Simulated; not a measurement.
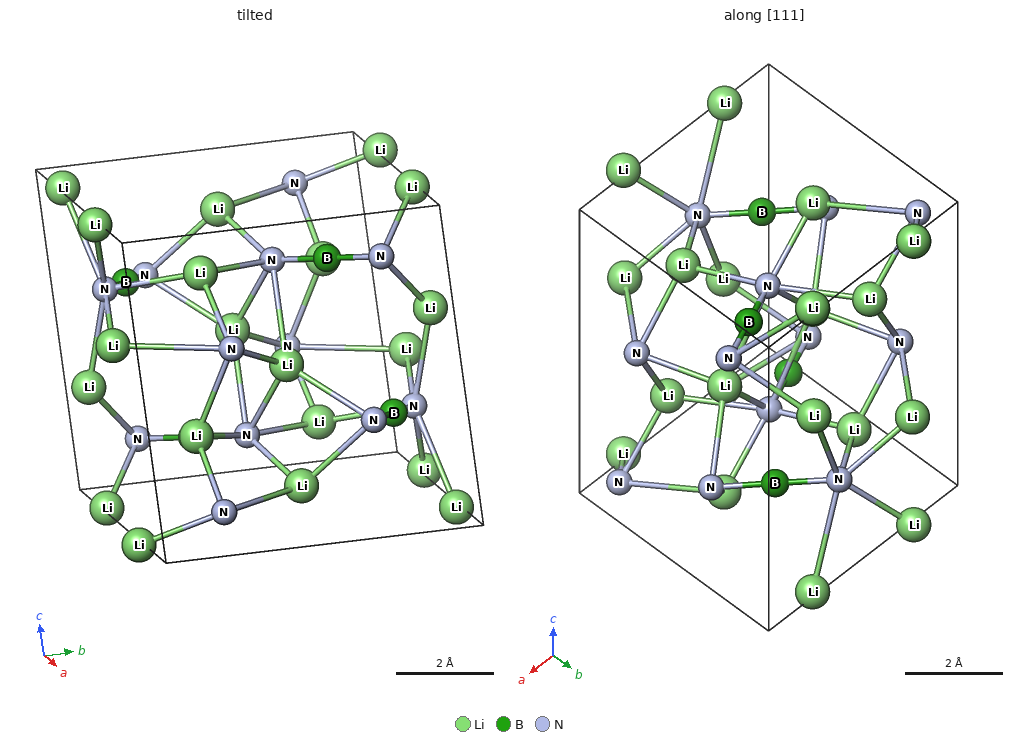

View slightly off an axis and along [111], drawn as a ball-and-stick model. Lines trace the edges of the conventional unit cell. Cell: a = 5.095 Å, b = 7.019 Å, c = 6.700 Å, α = 90.00°, β = 112.90°, γ = 90.00°.

The solid is Li$_{3}$BN$_{2}$. The structure has P2_1/c (No. 14) symmetry and a primitive monoclinic lattice. There are 24 atoms in the cell: 12 Li, 4 B, 8 N.

Provenance: a structure listed in the Materials Project. Earlier steps of the study may have refined or changed the cell and positions. It went into a calculation with the program.

Time and hardware: the run behind this (24 atoms in its input) took 26 s of wall time on one thread of Intel Xeon 6975P-C (Granite Rapids). The host was shared, so the time is rough. The program was a development build.
